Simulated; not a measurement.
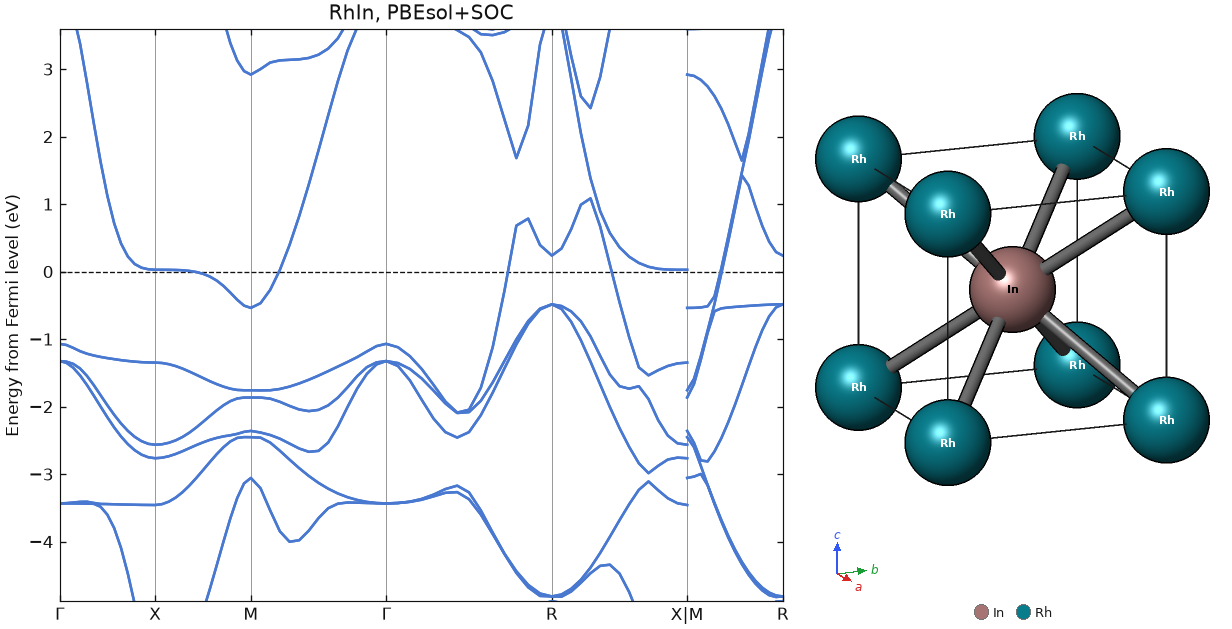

Band structure, beside the structure. Energies are counted from the Fermi level.

This input was run:

```yaml
crystal:
  lattice:
    - [3.196, 0.0, 0.0]
    - [0.0, 3.196, 0.0]
    - [0.0, 0.0, 3.196]
  atoms:
    - { symbol: In, position: [0.5, 0.5, 0.5] }
    - { symbol: Rh, position: [0.0, 0.0, 0.0] }
hamiltonian:
  xc: pbesol
  pseudopotentials: { kind: paw_fr }
magnetization:
  noncollinear: true
  spin_orbit: true
kpoints:
  mp_grid: { grid: [8, 8, 8] }
  band_path:
    path:
      - [[0.0, 0.0, 0.0], [0.0, 0.5, 0.0], [0.5, 0.5, 0.0], [0.0, 0.0, 0.0], [0.5, 0.5, 0.5], [0.0, 0.5, 0.0]]
      - [[0.5, 0.5, 0.0], [0.5, 0.5, 0.5]]
    npoints: 14
scf:
  occupations: { method: fermi_dirac, width: 0.05 }
  n_extra_bands: 6
output:
  forces: true
  stress: true
  eigenvalues: true
  fatbands: false
  write_density: true
  write_potential: true
  elf: true
  volumetric_format: npy
```

System: CsCl-type RhIn, space group Pm-3m (No. 221), 2 atoms in the cell.

Level of theory: PBEsol, built-in PAW, spin-orbit coupling, no magnetisation, 8×8×8 k mesh, 420 eV cutoff, Fermi-Dirac smearing of 0.05 eV.

### Does this material conduct, going by its bands?

A metal: 4 spinor bands cross the Fermi level along this path (the two partners of a degenerate pair count as two).

The PAW data sets were made with another functional.

Run time: the PBEsol band structure with spin-orbit coupling behind this (2 atoms in its input) took 14 s on 2 threads of Arm Neoverse V1, with a peak memory of 0.47 GiB. The command was `dft run input.yaml --threads 2 --pin off --max-ram 5632MiB --backend cpu --events-out ev --progress --plain --runs-dir out`. The host was shared, and the program was a development build.
